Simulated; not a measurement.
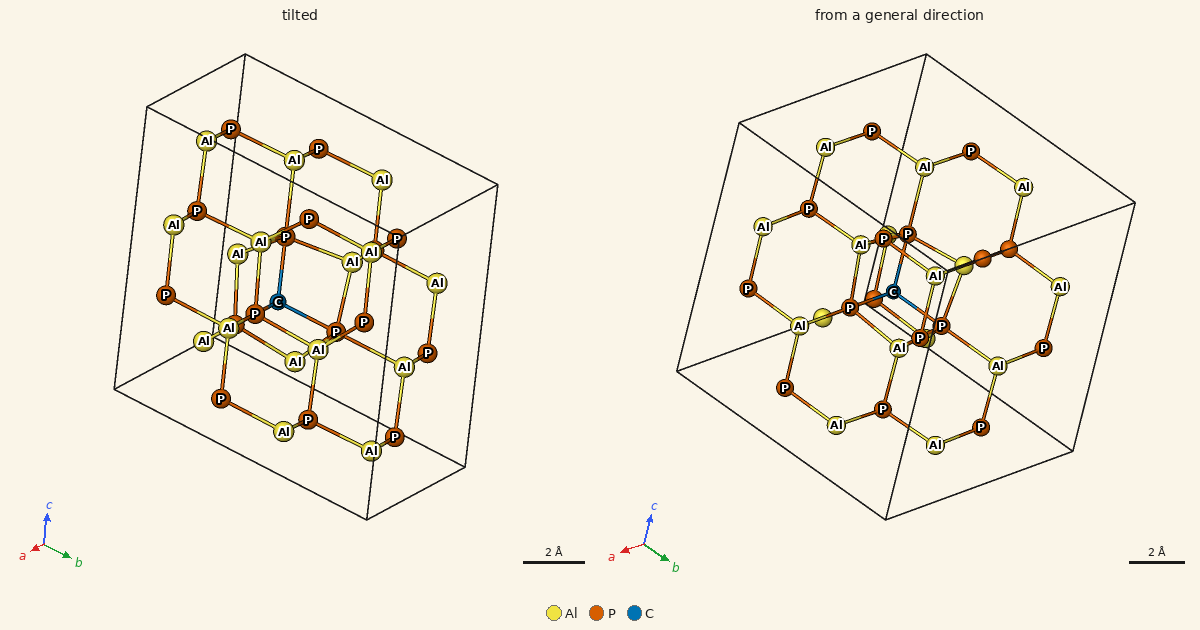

An orthographic ball-and-stick view of the structure, slightly off an axis and from a general direction. The outline marks the supercell. The host is AlP, in a cell of 32 sites, and the cell carries a charge of +2.

How does this supercell depart from the perfect host?

Answer. An interstitial carbon atom. It is bonded to four P in a tetrahedral arrangement at about 2.2 Å.

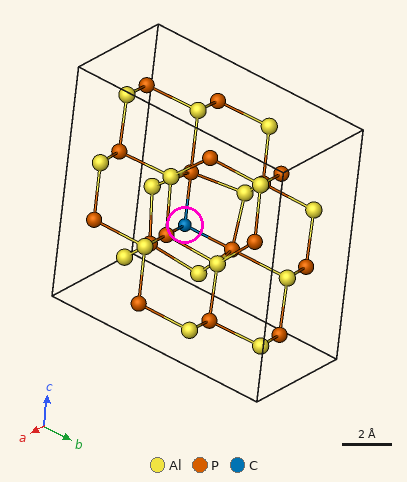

The same cell with a ring at the defect's site.

The atoms were relaxed in the host's cell with the program, DFT PBE, scalar-relativistic, plane waves, PAW.

Time and hardware: the PBE relaxation behind this (33 atoms in its input) took 18 s (wall time) on 4 threads of Arm Neoverse V1, with a peak memory of 0.99 GiB. The machine was shared, and the program was a development build.
